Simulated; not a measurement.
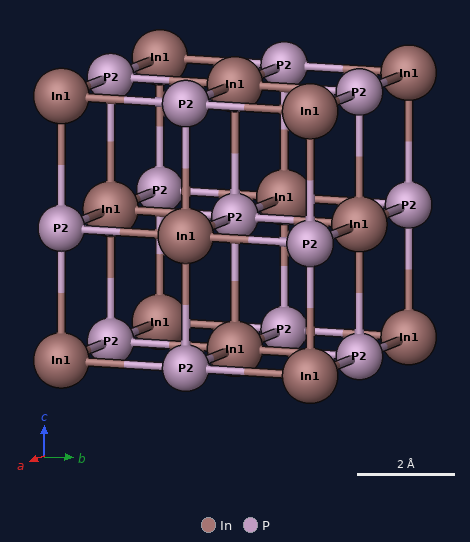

Fig. 1: The structure (ball-and-stick view of the cell 4 times as large as that of the calculation, set on its symmetry axes, seen slightly off an axis; atoms are numbered from 1 in the order of the input). Near neighbours in the crystal (not all of them lie inside the picture): In has 6 P at 2.77 Å; P has 6 In at 2.77 Å.

**Run report: InP, phonon calculation**

InP (2 atoms in the cell), computed with DFT PBE, scalar-relativistic, plane waves, PAW, no spin polarisation.

The structure derives from an entry of the Crystallography Open Database. It belongs to a series of runs on one base structure; here: phonons at rest. Figures and captions count atoms from 1; the log counts them from 0 in places.

## What the program printed
```
Engine: dft, x86_64-unknown-linux-gnu
Pseudopotentials: kind: paw
Pseudopotential: In, paw, valence charge 13, recommended cutoff 420 eV (normal), In.paw
Pseudopotential: P, paw, valence charge 5, recommended cutoff 420 eV (normal), P.paw
Functional definition: PBE
  parameter kappa = 0.804
  parameter beta = 0.06672455060314922
  exchange = pbe_x(kappa = kappa, mu = beta*pi^2/3)
  correlation = pbe_c(beta = beta)
Crystal: 2 atoms, lattice volume = 42.599 Å³
Basis set: ecut = 420 eV, 869 PW (Γ), exchange–correlation on 54×54×54 points (8 copies of the dense FFT grid, shifted against one another)
Bands: 13, of which v1, the nominal top of the filled ones, is band 9 counted from 1 (8 counted from 0)
Symmetry: 48 space group operations
k-points: 244 of 2744 (irreducible under 8 space group operations, time reversal used)
Non-local potential: In, projectors of the file, l = 0: 2, l = 1: 2, l = 2: 2, l = 3: 2
Non-local potential: P, projectors of the file, l = 0: 2, l = 1: 2, l = 2: 2
PAW form: soft (Blöchl's): semilocal exchange-correlation on the pseudo side does not see the compensation charge
PAW one-centre angular grid: In, 590 points (default); XC on 64 Gauss nodes
PAW one-centre angular grid: P, 110 points (default); XC on 64 Gauss nodes
Initial density: superposition of atomic densities (neutral atoms: chi_scale 0, normalization atom), corrected by the library's trained network
Initial wavefunctions: pseudopotential atomic-orbital guess
Functional: x = pbe(κ = 0.804, μ = 0.2195149727645171), c = pbe(β = 0.06672455060314922)
SCF iter   1: F=—  HF=-6353.558117 eV  |F-HF|=—  |Δ(HF+E_count)|=         —  Δρ=2.71e-3  dr2=6.65e-3  ethr=1.77e-3  ⟨swp⟩=5.6  Hψ=19329  notcnv=0
preconditioner: auto → Kerker (q_TF=auto, 2.363 Å⁻¹)  [metal: Δε(μ)=0.014 eV  Ē_g=14.767 eV  σ=0.150 eV  W_gap=0.02  n_scr=14 (ndim 8)  ℏωp=24.1 eV  f_vac=0.000  D(μ)=0.98/eV (n_scr^D=8)]
SCF iter   2: F=—  HF=-6353.555740 eV  |F-HF|=—  |Δ(HF+E_count)|=   2.38e-3  Δρ=1.58e-3  dr2=1.75e-3  ethr=3.69e-5  ⟨swp⟩=2.4  Hψ=6942  notcnv=0
SCF iter   3: F=—  HF=-6353.555356 eV  |F-HF|=—  |Δ(HF+E_count)|=   3.84e-4  Δρ=4.75e-4  dr2=1.16e-4  ethr=9.75e-6  ⟨swp⟩=2.7  Hψ=4267  notcnv=0
SCF iter   4: F=—  HF=-6353.555352 eV  |F-HF|=—  |Δ(HF+E_count)|=   4.09e-6  Δρ=2.38e-4  dr2=1.74e-5  ethr=6.43e-7  ⟨swp⟩=2.4  Hψ=4304  notcnv=0
SCF iter   5: F=—  HF=-6353.555363 eV  |F-HF|=—  |Δ(HF+E_count)|=   1.05e-5  Δρ=7.48e-5  dr2=2.14e-6  ethr=9.69e-8  ⟨swp⟩=2.0  Hψ=5440  notcnv=0
SCF iter   6: F=—  HF=-6353.555363 eV  |F-HF|=—  |Δ(HF+E_count)|=   6.19e-7  Δρ=2.34e-5  dr2=2.41e-7  ethr=1.19e-8  ⟨swp⟩=2.3  Hψ=5574  notcnv=0
SCF iter   7: F=—  HF=-6353.555363 eV  |F-HF|=—  |Δ(HF+E_count)|=   1.77e-8  Δρ=2.37e-6  dr2=3.30e-9  ethr=1.34e-9  ⟨swp⟩=2.1  Hψ=5373  notcnv=0
SCF iter   8: F=—  HF=-6353.555363 eV  |F-HF|=—  |Δ(HF+E_count)|=  8.91e-10  Δρ=2.94e-7  dr2=2.29e-11  ethr=1.83e-11  ⟨swp⟩=2.0  Hψ=5495  notcnv=0
SCF iter   9: F=-6353.555363 eV  HF=-6353.555363 eV  |F-HF|=0.00e0  |Δ(HF+E_count)|=  3.64e-12  Δρ=4.28e-8  dr2=5.70e-13  ethr=1.00e-12  ⟨swp⟩=7.7  Hψ=16054  notcnv=0
SCF 1 converged in 9 iterations: F = -6353.555363 eV  dr2 = 5.70e-13
  greatest PAW one-centre occupation: 0.982 electrons in one spin orbital (limit 2), on the In atom at site 0 (counted from 0), in its partial waves of l = 2
DFPT response loops at Γ: preconditioner auto → Kerker (q_TF=auto, 2.363 Å⁻¹) (partly filled bands, converged f_vac=0.000); β = 1.00, the filter's whole step (`scf.mixing.beta` (0.50) is not read by the response loops under this deck's `scf.mixing.preconditioner`; to damp them name `kerker` or `kerker_dos`, under which they read `scf.mixing.beta`, and type it under 1.00, their step now; both keys bind the ground state too); Broyden in place of MSR1
SCF converged after 9 iterations
Free energy (F): -6353.555363 eV
Harris-Foulkes:  -6353.555363 eV  (|F-HF|=0.00e0)
Internal energy: -6353.484488 eV  (E = F + TS)
E sigma→0 (E₀):  -6353.519926 eV
Entropy (-TS):   -0.070875 eV (-35.437 meV/atom)
Fermi energy:    9.171499 eV
--- Per-component energies (eV) ---
  E_band       = -14.235897
  E_kinetic    = 311.769068
  E_local      = -1196.954689  (includes V_loc(G=0)·N_el)
  E_nonlocal   = 401.552496
  E_hartree    = 470.176241
  E_xc         = -276.107961
  E_vxc        = -159.269151  (∫ρ·V_xc dr)
  E_paw        = -4724.815819  (= ΣΔE_a)
  E_vpaw       = -311.686142  (= ΣTr[D̂ρ^β])
  E_aug_tail   = 0.000029  (compensation charges beyond the density's cutoff)
  E_ewald      = -1339.103854
  E_smearing   = -0.070875  (= −TS)
  E_closure    = 0.000000  (closes the sum)
  Σ components = -6353.555363   (vs F -6353.555363, Δ=0.00e0)
--- Band table (eV; the first three rows and the last of 244) ---
  k-point 0: bands = ["-5.0641", "-5.0641", "-5.0449", "-5.0449", "-5.0449", "-2.8449", "8.8613", "8.8613", "8.8613", "9.6409", "16.2228", "16.2228", "16.2228"]
  k-point 1: bands = ["-5.0664", "-5.0664", "-5.0450", "-5.0418", "-5.0418", "-2.7816", "8.0281", "8.8714", "8.8714", "10.3813", "15.7768", "16.1730", "16.1730"]
  k-point 2: bands = ["-5.0742", "-5.0742", "-5.0456", "-5.0313", "-5.0313", "-2.5933", "6.8673", "8.9040", "8.9040", "11.2283", "15.1142", "15.5147", "15.5147"]
  k-point 243: bands = ["-5.2937", "-5.0648", "-5.0389", "-5.0021", "-4.9332", "0.3446", "4.4981", "5.0220", "5.5661", "11.1510", "14.1171", "15.2247", "16.4957"]
--- Phonons (Γ-DFPT): 2 representative perturbations + reference, on 244 of 2744 k-points (Σ response iterations 6) ---
  k mesh reduced under 8 symmetry operations, with k and −k counted as one. Each operation leaves every solved perturbation unchanged. A smaller set is not used because it would not reduce the number of displacements times k-points to solve
  ASR residual: 5.376e-5 → 0.000e0 eV/Å²; symmetrization residual: 5.064e-6 eV/Å²
  ASR residual per site (eV/Å²): 2.06e-7 5.38e-5
  Γ frequencies (cm⁻¹): 0.00 0.00 0.00 149.65 149.65 149.65
  non-analytic LO–TO correction: not included (Born effective charges unavailable; polar crystals: no LO–TO splitting at Γ)
```

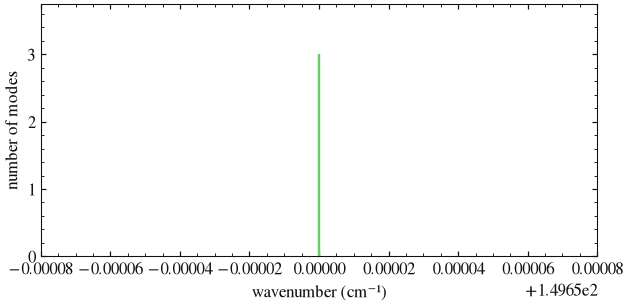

Fig. 2: Optical phonons at the zone centre (no LO–TO term); neighbouring modes closer than 3 cm⁻¹ are counted in one stick. 3 modes from 150 to 150 cm⁻¹, none imaginary.

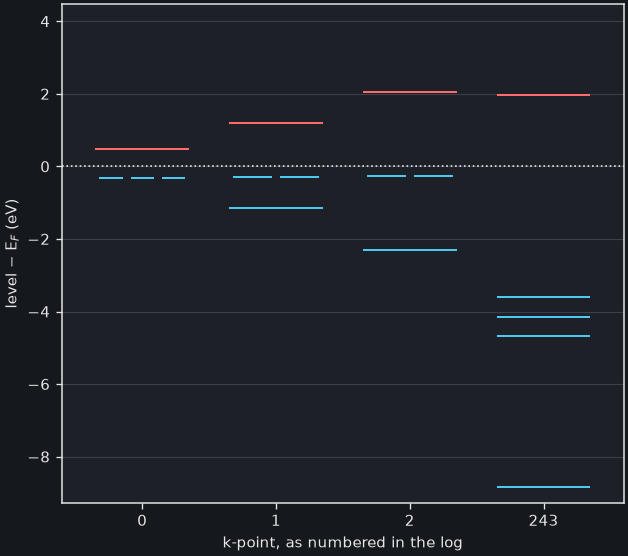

Fig. 3: Kohn–Sham levels near the Fermi level (dotted) at the few k-points that the log prints; levels within 0.02 eV of each other stand side by side. The system is metallic on the full mesh.

This output came from the following input.

## The input
```yaml
crystal:
  lattice:
    - [0.0, 2.771981622, 2.771981622]
    - [2.771981622, 0.0, 2.771981622]
    - [2.771981622, 2.771981622, 0.0]
  atoms:
    - { symbol: In, position: [0.0, 0.0, 0.0] }
    - { symbol: P, position: [0.5, 0.5, 0.5] }
basis:
  ecutwfc: 420
kpoints:
  mp_grid: { grid: [14, 14, 14] }
hamiltonian:
  xc: pbe
scf:
  occupations: { method: fermi_dirac, width: 0.15 }
output:
  eigenvalues: true
phonons:
  method: dfpt
  eigenvectors: true
```

Launched with:
```bash
dft run input.yaml --threads 1 --pin off --max-ram 3072MiB --backend cpu --events-out ev --progress --plain --runs-dir out
```

## Results in brief

| quantity | value |
| --- | --- |
| outcome | converged |
| space group (tolerance 0.01 Å) | Fm-3m (225) |
| electrons treated | 18 |
| free energy | −6353.5554 eV |
| Fermi energy | 9.171 eV |
| gap on the k-point mesh | none (metallic) |
| hardware | 1 thread of Intel Xeon (Sapphire Rapids), 32 GiB of memory available, shared host |
| wall time | 27 s |
| peak memory | 0.78 GiB |

## Remarks

Results are sensitive to the k-point mesh.
